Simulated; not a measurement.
**Fe$_{3}$Si: a changed input and its effect**

System: Fe$_{3}$Si (Fm-3m, 4 atoms in the cell).
Method of run A: DFT, PBE, all-electron LAPW, scalar-relativistic, spin-polarised.

The structure derives from a Materials Project entry. Its volume is 0.97 times that of the source entry. Text and figures count atoms from 1; the logs count them from 0 in places.

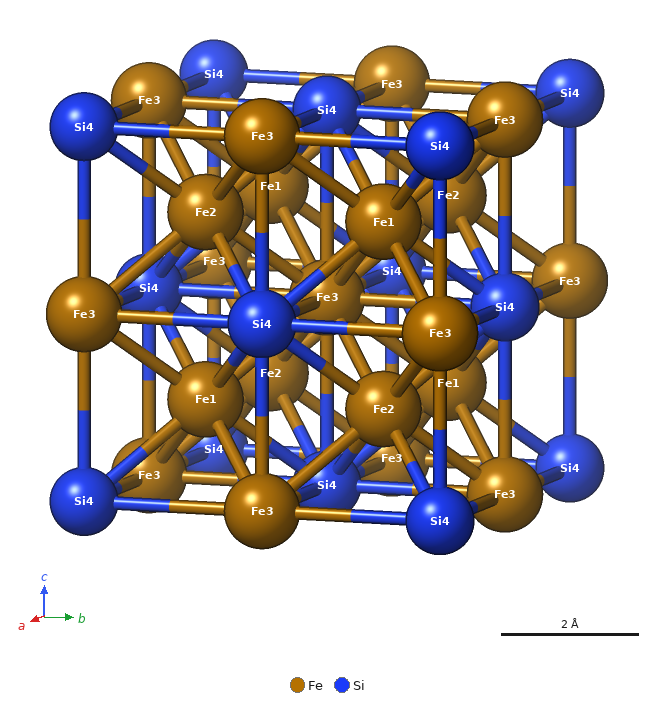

**Figure 1.** The starting structure (ball-and-stick view of the cell 4 times as large as that of the calculation, set on its symmetry axes, seen slightly off an axis; atoms are numbered from 1 in the order of the input). Near neighbours in the crystal (not all of them lie inside the picture): Fe has 4 Fe at 2.41 Å and 4 Si at 2.41 Å; Fe has 8 Fe at 2.41 Å and 6 Si at 2.79 Å; Si has 14 Fe at 2.41 to 2.79 Å.

### Input file, run A
```yaml
crystal:
  lattice:
    - [0.0, 2.7852711748, 2.7852711748]
    - [2.7852711748, 0.0, 2.7852711748]
    - [2.7852711748, 2.7852711748, 0.0]
  atoms:
    - { symbol: Fe, position: [0.75, 0.75, 0.75], spin: 3.0 }
    - { symbol: Fe, position: [0.25, 0.25, 0.25], spin: 3.0 }
    - { symbol: Fe, position: [0.5, 0.5, 0.5], spin: 3.0 }
    - { symbol: Si, position: [0.0, 0.0, 0.0] }
magnetization:
  spin_polarized: true
kpoints:
  mp_grid: { grid: [10, 10, 10] }
scf:
  occupations: { method: fermi_dirac, width: 0.05 }
hamiltonian:
  xc: pbe
  pseudopotentials: { kind: all_electron, lapw: { basis_error: 0.001 } }
output:
  forces: true
  stress: true
relax:
  f_tol: 0.005
  max_steps: 80
  cell: {}
```

Command:
```bash
dft run input.yaml --threads 1 --pin off --max-ram 6144MiB --backend cpu --events-out ev --progress --plain --runs-dir out
```

Hardware: 1 thread of Intel Xeon (Granite Rapids), 192 GiB of memory available, shared host.

### Output, shortened to warnings, some set-up lines, iterations and results (run A)
```
Basis set: ecut = 352.4457286623881 eV, 645 PW (Γ), exchange–correlation at level 2
Symmetry: 48 space group operations
k-points: 47 of 1000
Initial density: superposition of atomic densities (chi_scale 0.1, normalization cell)
[...]
SCF iter   1: F=—  HF=-111795.069958 eV  |F-HF|=—  |Δ(HF+E_count)|=         —  Δρ=3.39e-2 (↑2.96e-2 ↓3.39e-2)  dr2=3.52e-1  dr2_m=3.46e-1  M=6.704 μB ∫|m|=7.127 μB  β_m=0.30  …
SCF iter   2: F=—  HF=-111795.277065 eV  |F-HF|=—  |Δ(HF+E_count)|=   2.07e-1  Δρ=2.65e-2 (↑2.31e-2 ↓2.65e-2)  dr2=2.06e-1  dr2_m=2.14e-1  M=6.538 μB ∫|m|=6.996 μB  β_m=0.60  …
SCF iter   3: F=—  HF=-111795.920615 eV  |F-HF|=—  |Δ(HF+E_count)|=         —  Δρ=2.73e-2 (↑2.07e-2 ↓2.73e-2)  dr2=1.05e-1  dr2_m=2.17e-1  M=5.150 μB ∫|m|=5.669 μB  β_m=0.65  …
SCF iter   4: F=—  HF=-111795.923979 eV  |F-HF|=—  |Δ(HF+E_count)|=   3.36e-3  Δρ=1.21e-2 (↑1.21e-2 ↓7.92e-3)  dr2=8.36e-2  dr2_m=2.87e-2  M=5.166 μB ∫|m|=5.644 μB  β_m=0.74  …
SCF iter   5: F=—  HF=-111796.057522 eV  |F-HF|=—  |Δ(HF+E_count)|=   1.34e-1  Δρ=2.46e-2 (↑1.36e-2 ↓2.46e-2)  dr2=6.23e-1  dr2_m=6.73e-2  M=4.669 μB ∫|m|=5.120 μB  β_m=0.36  …
[... 33 lines ...]
SCF iter   1: F=—  HF=-111795.861475 eV  |F-HF|=—  |Δ(HF+E_count)|=         —  Δρ=2.59e-7 (↑1.34e-7 ↓2.59e-7)  dr2=5.21e-11  dr2_m=8.91e-12  M=4.990 μB ∫|m|=5.417 μB  …
SCF iter   2: F=—  HF=-111795.861475 eV  |F-HF|=—  |Δ(HF+E_count)|=   2.49e-9  Δρ=1.90e-7 (↑1.23e-7 ↓1.90e-7)  dr2=3.84e-12  dr2_m=9.77e-12  M=4.990 μB ∫|m|=5.417 μB  …
SCF iter   3: F=-111795.861475 eV  HF=-111795.861475 eV  |F-HF|=2.46e-9  |Δ(HF+E_count)|=  4.95e-10  Δρ=8.56e-7 (↑2.68e-7 ↓8.56e-7)  dr2=8.41e-10  dr2_m=4.06e-11  M=4.990 μB …
SCF 4 converged in 3 iterations: F = -111795.861475 eV  dr2 = 8.41e-10
relax step   4: F+E_penalty+E_count = -111795.86147476 eV  Δ(F+E_penalty+E_count) = +1.482e-6 eV  max|allowed force component| = 2.400e-17 eV/Å  Δτ_max = 0.0000 Å  P = +0.024 …
basis re-selected at this cell: Δ(F+E_penalty+E_count) = +1.482e-6 eV, ΔP = -0.000 GPa vs the last step (what re-selecting the basis moved, after the strain that the cell walked since its last selection, with what the two solves' SCF thresholds leave and, on support functions, any second-order …
SCF converged after 3 iterations
Magnetization: 4.9896 μB (32.4948 up, 27.5052 down)
Absolute magnetization: 5.4166 μB (∫|ρ↑−ρ↓|)
Spin contamination: 0.0835 ħ² per cell (⟨S²⟩ above its minimum at these occupations)
Per-site moments (μB) at R_I (Å): [(1.322225507800873, 1.1763131342923308), (1.322225507800873, 1.1763131342923308), (2.539963723115367, 1.1763131342923308), (-0.07213985316604443, 1.1763131342923308)]
Free energy (F): -111795.861475 eV
Harris-Foulkes:  -111795.861475 eV  (|F-HF|=2.46e-9)
Internal energy: -111795.836893 eV  (E = F + TS)
E sigma→0 (E₀):  -111795.849184 eV
Entropy (-TS):   -0.024581 eV (-6.145 meV/atom)
Fermi energy:    18.885180 eV
--- Per-component energies (eV) ---
  E_band       = -1234.369298
  E_kinetic    = 113247.866163
  E_xc         = -5139.919047
  E_electrostatic = -219903.784009  (all electrons and nuclei)
  E_smearing   = -0.024581  (= −TS)
  E_closure    = 0.000000  (closes the sum)
  E_atoms      = -111761.870727  (free atoms, spherical and without spin; not in F)
  Σ components = -111795.861475   (vs F -111795.861475, Δ=0.00e0)
  Basis errors (estimates in eV, not in F): energy 2.2e-4 per atom: plane waves 1.8e-4 (9.9e-5 summed), levels above the bands 4.1e-82, relativity 8.2e-9, radial functions 3.8e-5, core shells 2.2e-8; eigenvalues (radial functions only) 3.0e-7; not estimated: angular momenta, meshes, grids; target …
--- Forces (eV/Å), atoms counted from 1 ---
  atom   1  Fe     0.00000000     0.00000000    -0.00000000
  atom   2  Fe     0.00000000    -0.00000000     0.00000000
  atom   3  Fe     0.00000000    -0.00000000    -0.00000000
  atom   4  Si    -0.00000000     0.00000000    -0.00000000
  max |Σ_I F_I| component: 5.78e-18 eV/Å
--- Stress (GPa, compression-positive) ---
        0.023657       0.000000       0.000000
        0.000000       0.023657       0.000000
        0.000000       0.000000       0.023657
  P = ⅓ Tr σ = 0.0237 GPa (0.237 kbar)
--- Relaxed structure (3 steps of the walk, 3 accepted, 1 SCFs on fresh bases) ---
[...]
```

The input of run B differs as follows (lines with − go, lines with + come):
```diff
-  occupations: { method: fermi_dirac, width: 0.05 }
+  occupations: { method: fermi_dirac, width: 0.025 }
+  mixing: { algorithm: msr1, beta: 0.3, ndim: 8 }
+  convergence: { dr2_threshold: 1.0e-06 }
```

How does run B compare with run A?

The energy of run B (smearing taken to zero) is 0.03 meV per atom lower, which comes mainly from the change of smearing; a solver setting shouldn't move a converged energy. The net moment of the cell goes from 4.99 to 5.06 μB. The SCF takes 32 iterations over all geometry steps against 35.

### Output, shortened to warnings, some set-up lines, iterations and results (run B)
```
Warning: scf.convergence.dr2_threshold = 1e-6 eV is looser than this run's default, which is 1e-7 eV or tighter. The error in the forces grows as the threshold's square root, so leave the key out unless less accurate forces are enough
Warning: relax.cell: scf.convergence.dr2_threshold = 1e-6 eV is looser than the 1e-7 eV advised for a relaxation that steers and ends on the stress on datasets or a basis made for the crystal, by an estimate of what a threshold leaves in their stress. Set scf.convergence.dr2_threshold to 1e-7 eV or tighter
Basis set: ecut = 352.4457286623881 eV, 645 PW (Γ), exchange–correlation at level 2
Symmetry: 48 space group operations
k-points: 47 of 1000
Initial density: superposition of atomic densities (chi_scale 0.1, normalization cell)
[...]
SCF iter   1: F=—  HF=-111795.064378 eV  |F-HF|=—  |Δ(HF+E_count)|=         —  Δρ=3.40e-2 (↑2.96e-2 ↓3.40e-2)  dr2=3.52e-1  dr2_m=3.47e-1  M=6.701 μB ∫|m|=7.126 μB  β_m=0.30  …
SCF iter   2: F=—  HF=-111795.271096 eV  |F-HF|=—  |Δ(HF+E_count)|=   2.07e-1  Δρ=2.63e-2 (↑2.29e-2 ↓2.63e-2)  dr2=2.07e-1  dr2_m=2.10e-1  M=6.552 μB ∫|m|=7.006 μB  β_m=0.62  …
SCF iter   3: F=—  HF=-111795.914389 eV  |F-HF|=—  |Δ(HF+E_count)|=         —  Δρ=2.72e-2 (↑2.05e-2 ↓2.72e-2)  dr2=1.16e-1  dr2_m=2.13e-1  M=5.165 μB ∫|m|=5.686 μB  β_m=0.65  …
SCF iter   4: F=—  HF=-111795.925469 eV  |F-HF|=—  |Δ(HF+E_count)|=   1.11e-2  Δρ=1.22e-2 (↑1.22e-2 ↓7.94e-3)  dr2=9.40e-2  dr2_m=2.76e-2  M=5.180 μB ∫|m|=5.659 μB  β_m=0.73  …
SCF iter   5: F=—  HF=-111796.035669 eV  |F-HF|=—  |Δ(HF+E_count)|=   1.10e-1  Δρ=2.42e-2 (↑1.34e-2 ↓2.42e-2)  dr2=5.89e-1  dr2_m=6.81e-2  M=4.688 μB ∫|m|=5.144 μB  β_m=0.35  …
[... 30 lines ...]
SCF iter   1: F=—  HF=-111795.852385 eV  |F-HF|=—  |Δ(HF+E_count)|=         —  Δρ=5.44e-7 (↑5.44e-7 ↓4.60e-7)  dr2=3.15e-10  dr2_m=5.38e-11  M=5.064 μB ∫|m|=5.497 μB  …
SCF iter   2: F=—  HF=-111795.852385 eV  |F-HF|=—  |Δ(HF+E_count)|=   2.42e-9  Δρ=4.52e-7 (↑3.60e-7 ↓4.52e-7)  dr2=1.31e-10  dr2_m=4.71e-11  M=5.064 μB ∫|m|=5.497 μB  …
SCF iter   3: F=-111795.852385 eV  HF=-111795.852385 eV  |F-HF|=2.19e-8  |Δ(HF+E_count)|=   4.32e-9  Δρ=2.45e-6 (↑8.41e-7 ↓2.45e-6)  dr2=7.29e-9  dr2_m=3.05e-10  M=5.064 μB …
SCF 4 converged in 3 iterations: F = -111795.852385 eV  dr2 = 7.29e-9
relax step   4: F+E_penalty+E_count = -111795.85238515 eV  Δ(F+E_penalty+E_count) = +1.483e-6 eV  max|allowed force component| = 3.585e-17 eV/Å  Δτ_max = 0.0000 Å  P = +0.007 …
basis re-selected at this cell: Δ(F+E_penalty+E_count) = +1.483e-6 eV, ΔP = -0.000 GPa vs the last step (what re-selecting the basis moved, after the strain that the cell walked since its last selection, with what the two solves' SCF thresholds leave and, on support functions, any second-order …
SCF converged after 3 iterations
Magnetization: 5.0644 μB (32.5322 up, 27.4678 down)
Absolute magnetization: 5.4972 μB (∫|ρ↑−ρ↓|)
Spin contamination: 0.0841 ħ² per cell (⟨S²⟩ above its minimum at these occupations)
Per-site moments (μB) at R_I (Å): [(1.3564224521163464, 1.1767502043817806), (1.3564224521163464, 1.1767502043817806), (2.5495527679234176, 1.1767502043817806), (-0.07405392084361306, 1.1767502043817806)]
Free energy (F): -111795.852385 eV
Harris-Foulkes:  -111795.852385 eV  (|F-HF|=2.19e-8)
Internal energy: -111795.846251 eV  (E = F + TS)
E sigma→0 (E₀):  -111795.849318 eV
Entropy (-TS):   -0.006135 eV (-1.534 meV/atom)
Fermi energy:    18.866284 eV
--- Per-component energies (eV) ---
  E_band       = -1235.626487
  E_kinetic    = 113247.867325
  E_xc         = -5139.948675
  E_electrostatic = -219903.764901  (all electrons and nuclei)
  E_smearing   = -0.006135  (= −TS)
  E_closure    = 0.000000  (closes the sum)
  E_atoms      = -111761.870727  (free atoms, spherical and without spin; not in F)
  Σ components = -111795.852385   (vs F -111795.852385, Δ=0.00e0)
  Basis errors (estimates in eV, not in F): energy 2.2e-4 per atom: plane waves 1.8e-4 (9.8e-5 summed), levels above the bands 1.4e-160, relativity 8.2e-9, radial functions 3.8e-5, core shells 2.2e-8; eigenvalues (radial functions only) 3.0e-7; not estimated: angular momenta, meshes, grids; target …
--- Forces (eV/Å), atoms counted from 1 ---
  atom   1  Fe    -0.00000000     0.00000000     0.00000000
  atom   2  Fe     0.00000000    -0.00000000    -0.00000000
  atom   3  Fe    -0.00000000     0.00000000     0.00000000
  atom   4  Si     0.00000000    -0.00000000    -0.00000000
  max |Σ_I F_I| component: 4.63e-18 eV/Å
--- Stress (GPa, compression-positive) ---
        0.007464       0.000000       0.000000
        0.000000       0.007464       0.000000
        0.000000       0.000000       0.007464
  P = ⅓ Tr σ = 0.0075 GPa (0.075 kbar)
--- Relaxed structure (3 steps of the walk, 3 accepted, 1 SCFs on fresh bases) ---
[...]
```

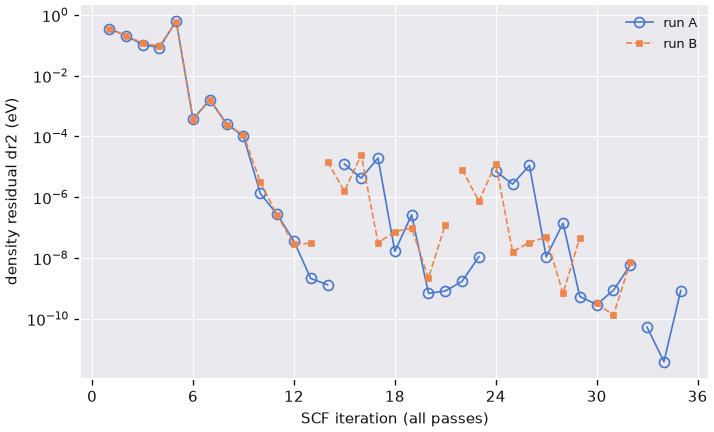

**Figure 2.** Convergence of the two runs: density residual dr2 against the SCF iteration. A break in a curve parts two SCF passes. Run A takes 35 iterations in all, and run B takes 32.

### The two runs side by side

| quantity | run A | run B |
| --- | --- | --- |
| outcome | converged | converged |
| free energy per atom (eV) | −27948.9654 | −27948.9631 |
| energy per atom, smearing taken to zero (eV) | −27948.9623 | −27948.9623 |
| net moment of the cell (μB) | 4.99 | 5.06 |
| absolute moment of the cell (μB) | 5.42 | 5.50 |
| pressure (GPa) | 0.02 | 0.01 |
| volume per atom (Å³) | 10.98 | 11.00 |
| largest force (eV/Å) | 0.000 | 0.000 |
| SCF iterations | 35 | 32 |
| irreducible k-points | 47 | 47 |
| wall time (shared host) | 2.4 min | 2.3 min |

For run B: Warnings: the SCF threshold is loose for the printed forces; the SCF threshold is looser than advised for the printed stress.
